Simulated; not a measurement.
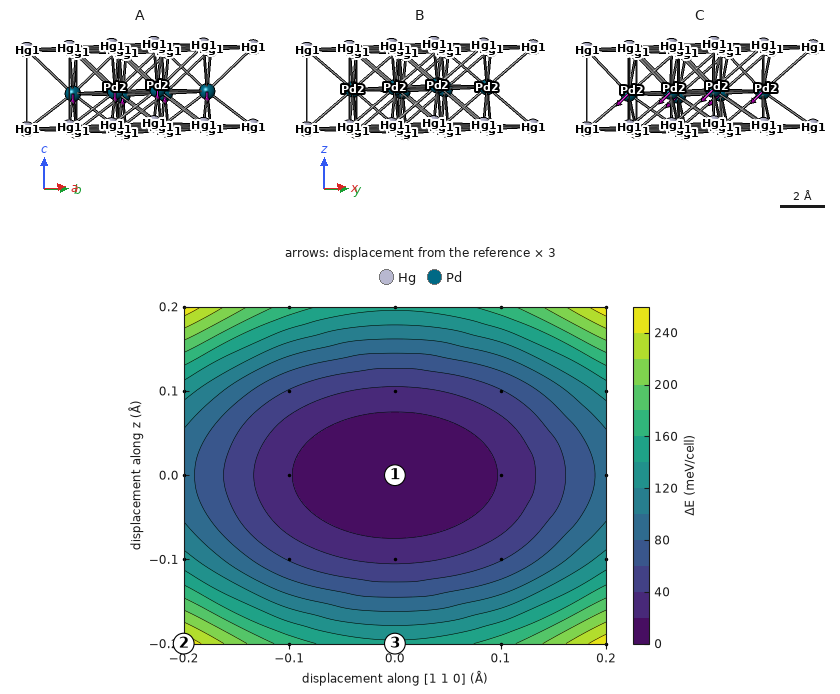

A scan of a crystal of HgPd (P4/mmm): Pd2 (one in each cell of 2 atoms) is moved over the plane of the Cartesian directions [1 1 0] and z, all else fixed. The map is interpolated between the computed points (dots). The frames are shuffled; each belongs to one numbered point. A ball-and-stick model of the cell of the calculation, repeated 3 × 2 × 1 with one cell outlined, seen nearly along the normal of the scanned plane. Purple arrows: displacements from the reference.

All numbers below come from DFT PBEsol, scalar-relativistic, plane waves, PAW. Set-up: plane-wave cutoff 420 eV; k-point mesh 16 × 16 × 14; occupations gaussian; smearing width 0.15 eV; no spin polarisation. Energies (free energies at the smearing named) are counted from the cell as listed in its source, which wasn't relaxed.

> Which frame belongs to which numbered point?

Point 1 is frame B, at (0.00, 0.00) and 0.0 meV/cell; 2 is frame C, at (−0.20, −0.20) and 254.6 meV/cell; 3 is frame A, at (0.00, −0.20) and 144.7 meV/cell. In pairs of (displacement along [1 1 0] (Å); displacement along z (Å)): the lowest computed point lies at (0.00, 0.00) (0.0 meV/cell), the highest at (−0.20, −0.20), (0.20, 0.20), (0.20, −0.20), (−0.20, 0.20) (254.6 meV/cell).  Over the ranges scanned the energy rises more along the second axis, the displacement along z.

Time and hardware: 9 of the runs behind this (PBEsol single point; inputs of 2 atoms) took 14 to 67 s of wall time each (median 57 s), on one thread of Arm Neoverse V1. Launch command: `dft run input.yaml --threads 1 --pin off --max-ram 2560MiB --backend cpu --events-out ev --progress --plain --runs-dir out`. The hosts were shared, and the program was a development build.
